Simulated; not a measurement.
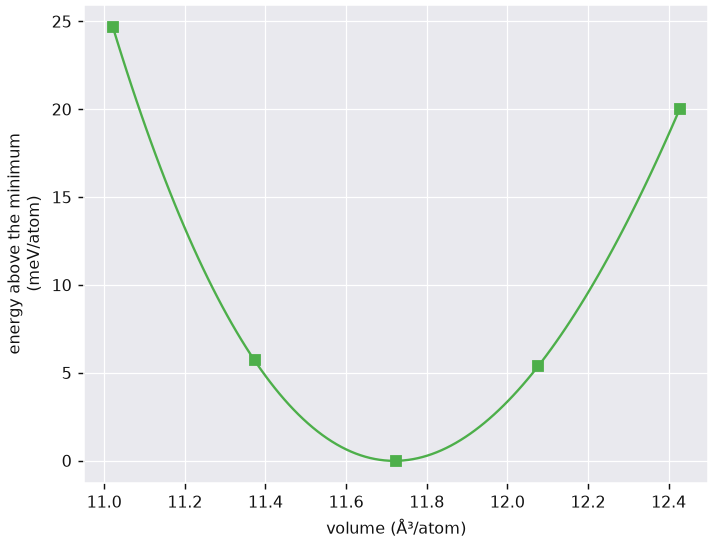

The picture above shows the energy above the minimum against volume for BaFeO₃, space group Pm-3m (No. 221).

Starting cell:
```cif
data_structure
_symmetry_space_group_name_H-M 'P 1'
_symmetry_Int_Tables_number 1
_cell_length_a 3.8847
_cell_length_b 3.8847
_cell_length_c 3.8847
_cell_angle_alpha 90.000
_cell_angle_beta 90.000
_cell_angle_gamma 90.000
_cell_volume 58.62
loop_
_atom_site_label
_atom_site_type_symbol
_atom_site_fract_x
_atom_site_fract_y
_atom_site_fract_z
_atom_site_occupancy
Ba1 Ba 0.00000 0.00000 0.00000 1
Fe1 Fe 0.50000 0.50000 0.50000 1
O1 O 0.50000 0.50000 0.00000 1
O2 O 0.00000 0.50000 0.50000 1
O3 O 0.50000 0.00000 0.50000 1
```

How it was computed, with an electronic-structure code: third-order Birch-Murnaghan fit to density functional energies at scaled volumes of the given relaxed cell, shape and atoms relaxed at each volume (as far as symmetry leaves them free); energies count from the fitted minimum; plane waves with PAW datasets, Γ-centred k mesh. Level: PBEsol, collinear spin. The state reached is ferromagnetic.

```json
{"setting": "wave cutoff", "value": "420 eV"}
{"setting": "k mesh", "value": "10×10×10"}
{"setting": "occupations", "value": "Gaussian"}
{"setting": "smearing width", "value": "0.1 eV"}
```

### Give the fitted equation-of-state parameters.

A third-order Birch–Murnaghan fit gives V0 = 11.72 Å³/atom, B0 = 168 GPa and B′ = 4.9.

### Is there a gap?

No, the levels on the k mesh show a metal at every point.

Keep in mind: another magnetic order may lie lower.

The computed values:

```csv
volume (Å³/atom),energy above the minimum (meV/atom)
11.021,24.7
11.373,5.7
11.724,0.0
12.076,5.4
12.428,20.0
```

Wall time of the runs with 5 atoms in the input, where recorded: PBEsol cell relaxation, 11 s on 2 threads of Intel Xeon Platinum 8488C (Sapphire Rapids); PBEsol single point (4 runs), 18 to 32 s each on 2 threads of Intel Xeon Platinum 8259CL (Skylake/Cascade Lake). Launch command: `dft run input.yaml --threads 2 --pin off --max-ram 5120MiB --backend cpu --events-out ev --progress --plain --runs-dir out`. Each time covers all that its run computed. The hosts were shared, so the times are rough. The program was a development build.
